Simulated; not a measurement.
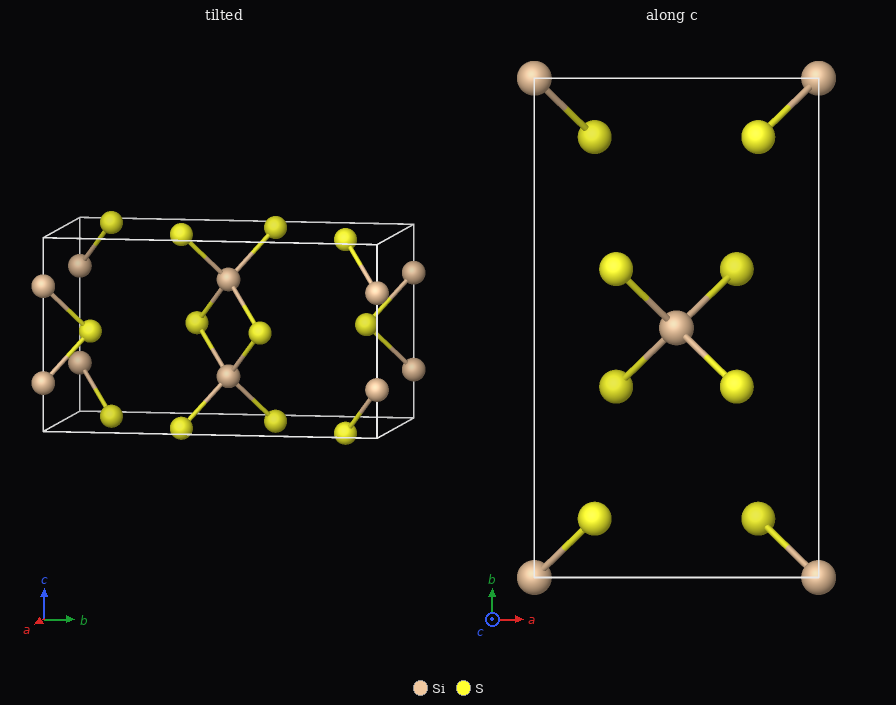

The crystal in a ball-and-stick representation, seen slightly off an axis and along the c axis. The parallelepiped is the conventional unit cell.

SiS₂, space group Ibam (No. 72), a = 5.487 Å, b = 9.636 Å, c = 5.523 Å, α = 90.00°, β = 90.00°, γ = 90.00°. Origin of the cell: a structure based on an entry of the Crystallography Open Database. Earlier steps of the study may have refined or changed the cell and positions. It was the input of a calculation with the program.

This one geometry was computed with an electronic-structure code (DFT, plane waves, PAW) at three levels of theory: r2SCAN, HSE06 and PBE.

Which level gives the highest pressure at this volume, and what does that say about its equilibrium volume?

Answer. Highest: PBE (2.4 GPa), which points to the largest equilibrium volume. Lowest, with the smallest volume: r2SCAN (0.5 GPa) and HSE06 (0.6 GPa). Levels within 0.5 GPa of each other can't be told apart.

How does the band gap change with the level of theory?

Answer. PBE: a gap of 2.73 eV, indirect; r2SCAN: a gap of 3.12 eV, indirect; HSE06: a gap of 3.83 eV, indirect.

Collect the results in a table.

Answer.
| level | cutoff (eV) | k-mesh of the run's cell | gap (eV) | pressure (GPa) |
| --- | --- | --- | --- | --- |
| r2SCAN | 500 | 6×6×6 | 3.12 | 0.5 |
| HSE06 | 420 | 4×4×4 | 3.83 | 0.6 |
| PBE | 420 | 6×6×6 | 2.73 | 2.4 |

Gaps are taken on the k-mesh, the band path or extra points of each run.

Wall time of the runs with 6 atoms in the input: PBE single point, 1.3 s; r2SCAN single point, 3.1 s; HSE06 single point, 39 s. They ran on 4 threads of Intel Xeon 6975P-C (Granite Rapids). Launch command: `dft run input.yaml --threads 4 --pin off --max-ram 5529MiB --backend cpu --events-out ev --progress --plain --runs-dir out`. Each time covers all that its run computed. The hosts were shared with other jobs. The program was a development build.
